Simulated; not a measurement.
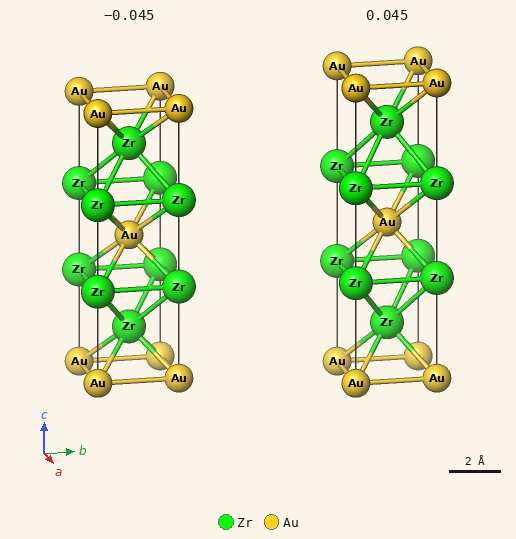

Crystalline Zr$_{2}$Au (set up in I4/mmm), under strain along c alone (the other axes held, atoms relaxed), with energies (extrapolated to zero smearing) counted from the relaxed crystal, which is the row at zero. The picture shows the first and the last member. A ball-and-stick model of the cell of the calculation, seen slightly off an axis.

Computed with an electronic-structure code: DFT PBE, scalar-relativistic, plane waves, PAW. (plane-wave cutoff 420 eV; k-point mesh 10 × 10 × 4; occupations gaussian; smearing width 0.1 eV; no spin polarisation; atoms relaxed in a fixed cell; force threshold 0.008 eV/Å)

```
strain  energy (meV/atom)  a (Å)   c (Å)
−0.045              20.81  3.309  11.159
 −0.03               8.99  3.309  11.334
−0.015               2.13  3.309  11.510
   0.0               0.00  3.309  11.685
 0.015               2.34  3.309  11.860
  0.03                  ?      ?       ?
 0.045              19.27  3.309  12.211
```

> One row is withheld. What does the calculation give there?

A parabola through three neighbouring rows (0.0, 0.015, 0.045) gives, with Lagrange weights, (−0.3333)(0.00) + (1.0000)(2.34) + (0.3333)(19.27) = 8.76 meV/atom. The calculation gives 8.87 meV/atom (a = 3.309 Å, c = 12.035 Å). The estimate is 0.11 meV/atom too low. From the first member to the last: Zr–Zr 3.079 → 3.199 Å, Au–Zr 2.945 → 3.053 Å.

The whole series:

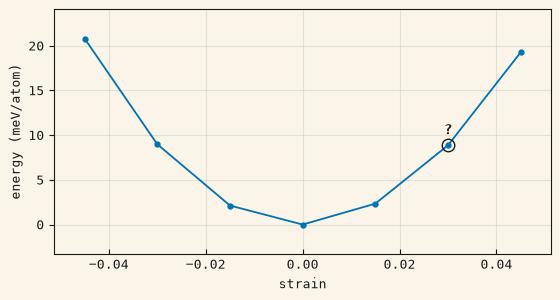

Wall time of the runs with 6 atoms in the input, where recorded: PBE single point, 22 s; PBE relaxation (6 runs), 21 to 62 s each. They ran on one thread (processor not recorded). The times give a sense of scale, and aren't a controlled comparison. The program was a development build.
